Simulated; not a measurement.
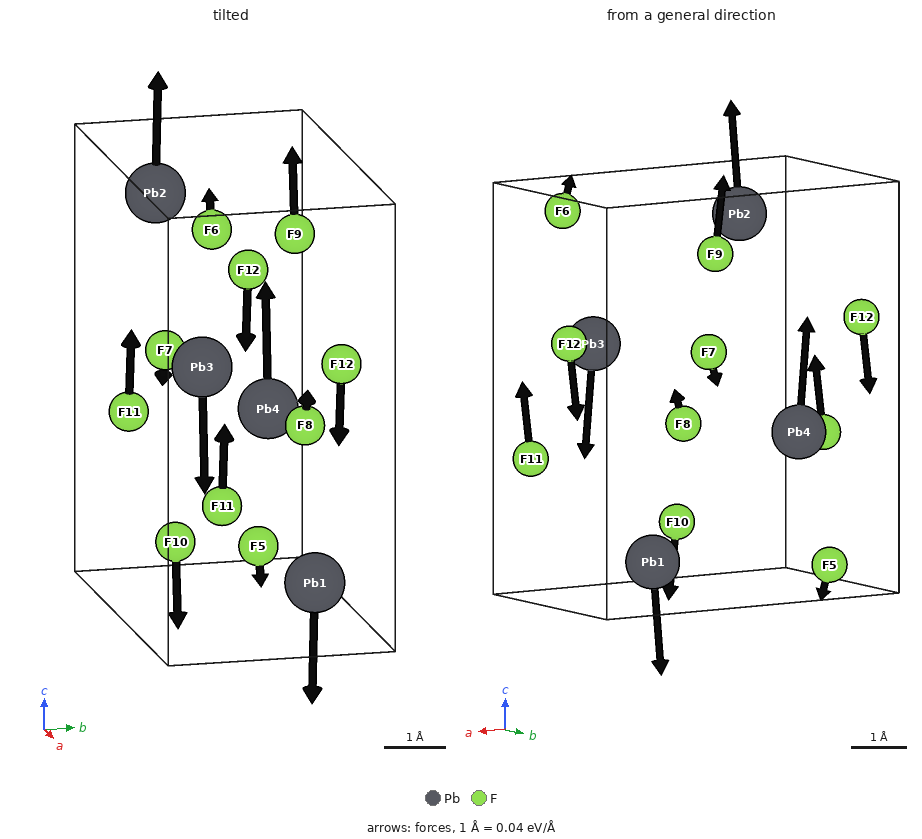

Structure drawing (spheres-only), viewed slightly off an axis and from a general direction. The edges of the simulation cell are marked. The arrows are the computed forces on the atoms.

System: PbF$_{2}$. Method: DFT, dielectric-dependent PBE0 (fraction 1/eps_inf of PBE), plane waves, PAW; an energy cutoff of 420 eV, a 2×4×2 mesh of k-points, no spin polarisation.

**Do the forces show a relaxed structure?**

No. The atoms still feel forces of up to about 0.067 eV/Å, above a usual threshold of 0.01 to 0.03 eV/Å.

**On which atom is the force largest?**

All Pb atoms, about 0.067 eV/Å.

Starting structure: a structure as deposited in the Crystallography Open Database. Earlier steps of the study may have refined or changed the cell and positions. It went into a calculation with the program.

The run behind this (12 atoms in its input) took 3.3 min (wall time) on 4 threads of Arm Neoverse V1, with a peak memory of 2.6 GiB. The host was shared with other jobs. The program was a development build.
